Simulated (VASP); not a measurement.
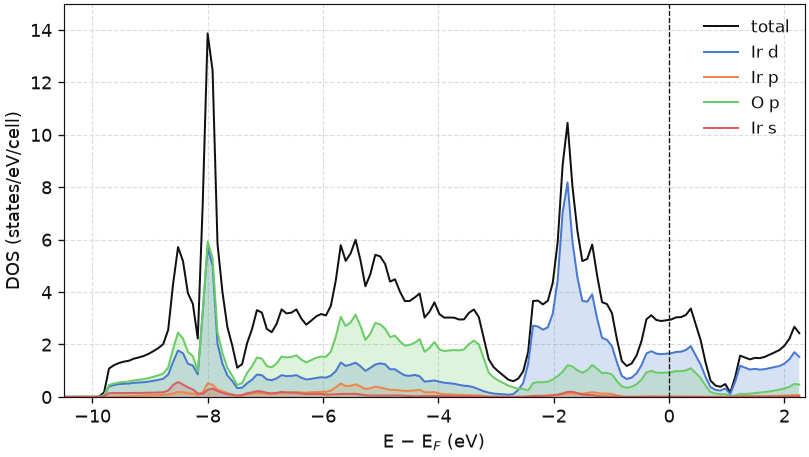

Density of states of rutile-type IrO2, space group P4_2/mnm, 6 atoms in the cell (a = 4.484 Å, c = 3.164 Å (tetragonal axes)). Level of theory: PBE, VASP PAW PBE potentials, release 64 (Ir, O), no spin polarisation, no spin-orbit coupling, 8×8×12 k mesh in the self-consistent step, 520 eV cutoff, Methfessel-Paxton smearing of 0.1 eV; code VASP. Energies are counted from the Fermi level. The partial curves are projected inside the PAW spheres; the rest of the total lies in parts that aren't drawn and between the spheres.

It is a metal. The density of states at the Fermi level is about 3 per eV and cell (mean within 0.25 eV), or 0.49 per atom. By projected weight, the states within 0.3 eV of the Fermi level are Ir d (63 %) and O p (36 %). The tallest peak in the window is at −8.0 eV; by projected weight it is O p (48 %) and Ir d (45 %).

The density of states was taken on a 12×12×18 mesh with the tetrahedron method. Spin-orbit coupling is left out, which matters for Ir. The cell was derived from a database entry in an earlier step, so it needn't be the measured one.

The VASP run behind this (6 atoms in its input) took 3.6 min (wall time) on 2 MPI ranks of Intel Xeon Platinum 8259CL (Skylake/Cascade Lake). The command was `mpirun -np 2 vasp_std > vasp.out`. The host was shared, so the time is rough.
